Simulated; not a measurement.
Read the following structure.

```
W C
1.0
     3.07005    0.00000    0.00000
    -1.53502    2.65874    0.00000
     0.00000    0.00000    4.67843
W C
2 1
Direct
  0.33333 0.66667 0.74633
  0.66667 0.33333 0.25367
  0.00000 0.00000 0.00000
```

Question: What crystal do these data define?

Answer: The solid is W2C. The lattice is primitive hexagonal and the space group P-3m1 (No. 164). The cell has 3 atoms, namely 2 W, 1 C. By contacts within bonding range, the coordination numbers are W 9 and C 6. Some metal-metal contacts may not be counted.

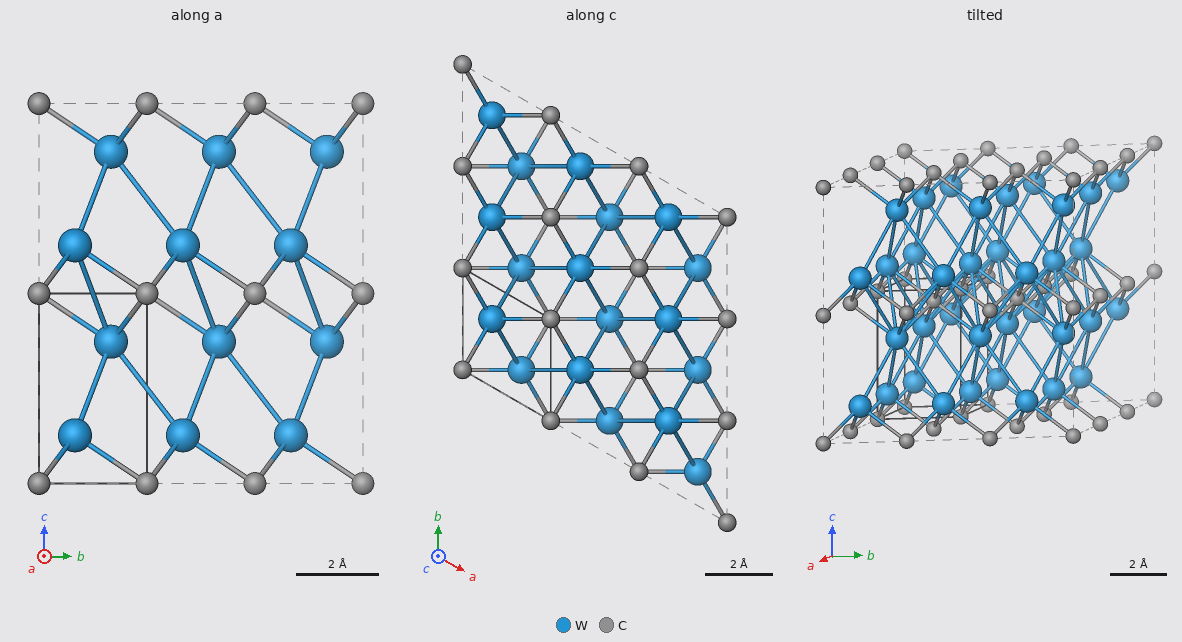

The figure gives a ball-and-stick picture of the atoms, viewed along the a axis, along the c axis and slightly off an axis. The picture spans 3×3×2 cells, one conventional unit cell being drawn with solid lines. Colours: tungsten blue, carbon grey.

Source of the structure: a structure listed in the Materials Project. Earlier steps of the study may have refined or changed the cell and positions. It was set up as input for a calculation with the program.

Run time: the PBE dynamics run behind this (3 atoms in its input) lasted 0.03 s of wall time on one thread (processor not recorded). Command: `dft run input.yaml --threads 1 --pin off --max-ram 1331MiB --backend cpu --events-out ev --progress --plain --runs-dir out`. The program was a development build.
